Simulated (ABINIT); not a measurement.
System: Ga₂AsP, space group R3m (No. 160), 4 atoms in the primitive cell.

```xyz
4
Lattice="1.9651 1.1346 6.4173 -1.9651 1.1346 6.4173 0.0000 -2.2691 6.4173" Properties=species:S:1:pos:R:3 pbc="T T T"
As    0.0000    0.0000   16.8466
Ga    0.0000    0.0000    9.5779
Ga    0.0000    0.0000    0.0471
P     0.0000    0.0000    7.2190
```

Computed with ABINIT 10.8.3 (patched build): r2SCAN, JTH PAW PBE v2.0, no spin polarisation, no spin-orbit coupling, 6×6×6 k mesh, 653 eV cutoff, Fermi-Dirac smearing of 0.05 eV.

What does the calculation give for the electronic structure? The path is Γ–L–B1.

The material is gapped. The gap along this path is 1.45 eV and direct: both edges lie at Γ. Two bands meet at the valence-band top at Γ: it is doubly degenerate (spin aside). The next level lies only 0.11 eV lower. The top valence band spans 2.4 eV and the lowest conduction band 2.4 eV. The direct gaps are 4.95 eV at B1, 1.45 eV at Γ and 4.29 eV at L.

The PAW data sets were made with another functional. Spin-orbit coupling is left out, which matters for As. LDA, GGA and most meta-GGA functionals understate gaps. The cell comes from a database of computed structures, and whether it is the stable form of this composition wasn't checked. In reduced coordinates of the cell that was run, L is (0.5, 0, 0) and B1 is (0.5, 0.188, −0.188).

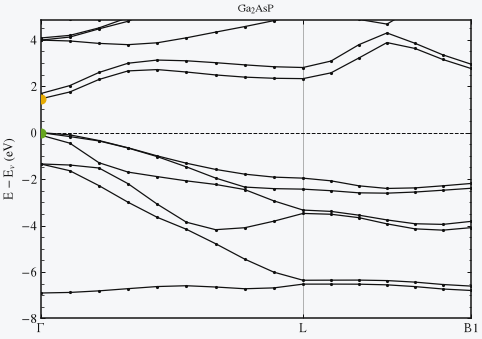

Band structure. Energies are counted from the top of the valence band.

Time and hardware: the r2SCAN band structure behind this (4 atoms in its input) needed 32 min on one thread of Intel Xeon Platinum 8259CL (Skylake/Cascade Lake). Launch command: `abinit run.abi > log 2>&1`. The host was shared with other jobs.
